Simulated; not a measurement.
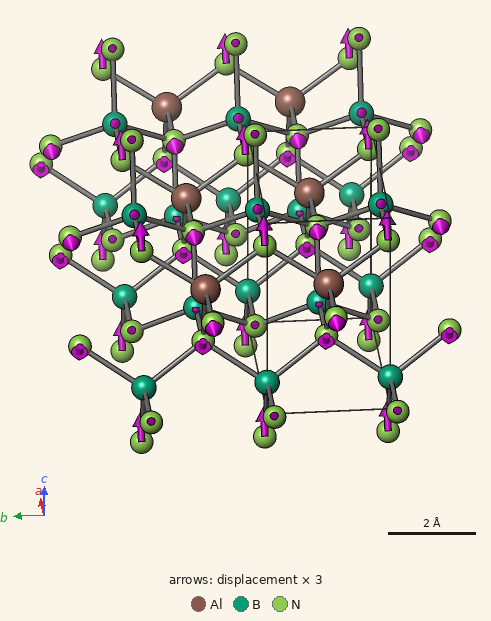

A relaxation of crystalline AlB₃N₄ (a generated structure, set up in Pm) (coarse preliminary run). The starting structure is drawn; purple arrows show the displacements (the part carried along by the change of the cell is left out), 3 times their true length.

The picture is a ball-and-stick view of the cell of the calculation, repeated 2 × 2 × 1 with one cell outlined, seen from a free direction.

Case: Ga → B on all its sites, cell and atoms relaxed.

Method: DFT r2SCAN, scalar-relativistic, plane waves, PAW.

Input
```yaml
crystal:
  lattice:
    - [4.6503018906, 0.0, 1.55542e-05]
    - [0.0, 2.8626308546, 0.0]
    - [-0.00334311, 0.0, 4.9562315116]
  atoms:
    - { symbol: Al, position: [0.0005828853, 0.5, 0.6672982354] }
    - { symbol: B, position: [0.4991712869, 0.5, 0.3350606988] }
    - { symbol: B, position: [0.4992511917, 0.0, 0.8314570704] }
    - { symbol: B, position: [0.9998609984, 0.0, 0.1661913851] }
    - { symbol: "N", position: [0.119413044, 0.5, 0.3406010344] }
    - { symbol: "N", position: [0.1173310426, 0.0, 0.8259310373] }
    - { symbol: "N", position: [0.6202395499, 0.0, 0.1661937141] }
    - { symbol: "N", position: [0.6317500112, 0.5, 0.6672678245] }
basis:
  ecutwfc: 500
kpoints:
  mp_grid: { grid: [4, 8, 4] }
hamiltonian:
  xc: r2scan
scf:
  occupations: { method: gaussian, width: 0.1 }
output:
  forces: true
  stress: true
  eigenvalues: true
relax:
  adjacent_minimum: "off"
  f_tol: 0.05
  max_steps: 60
  cell: { stress_tol: 0.5 }
```

Run as
```bash
dft run input.yaml --threads 2 --pin off --max-ram 5120MiB --backend cpu --events-out ev --progress --plain --runs-dir out
```

Question: Atoms of which element are displaced furthest, and by how much?

Answer: Nitrogen: up to 0.24 Å, against 0.07 Å for boron.

Question: Describe the change and its energy.

Answer: The largest move relative to the cell is that of N6, 0.24 Å along [1 0 2]. Largest moves by element: N 0.24 Å, B 0.07 Å. Al stays in place. The volume changes by −15.3 %, with a 4.650 → 4.403 Å (−5.3 %), b 2.863 → 2.685 Å (−6.2 %), c 4.956 → 4.729 Å (−4.6 %), β 90.0° → 89.6°. Among the contacts that change: B4–N6 1.773 → 1.499 Å, B3–N6 1.776 → 1.521 Å, B2–N5 1.766 → 1.581 Å, B4–N5 1.762 → 1.608 Å. Among the angles between lasting bonds that change: Al1–N6–Al1 112.6° → 98.8°, N6–Al1–N6 112.6° → 98.8°, B3–N6–B4 107.1° → 117.9°. The space group stays Pm (No. 6). The energy falls by 451 meV per atom in 5 accepted moves (6 points after the start). The largest force component goes from 6.9 to 0.022 eV/Å. The pressure goes from −28.09 to 0.05 GPa. The SCF was repeated once at an unchanged geometry on a basis and grid sized afresh for the cell, which shifted the energy by 0.5 meV per atom at most. Cost: 3.1 min on 2 threads of Intel(R) Xeon(R) Processor @ 2.50GHz (Skylake/Cascade Lake) (shared host), peak memory 0.52 GiB.
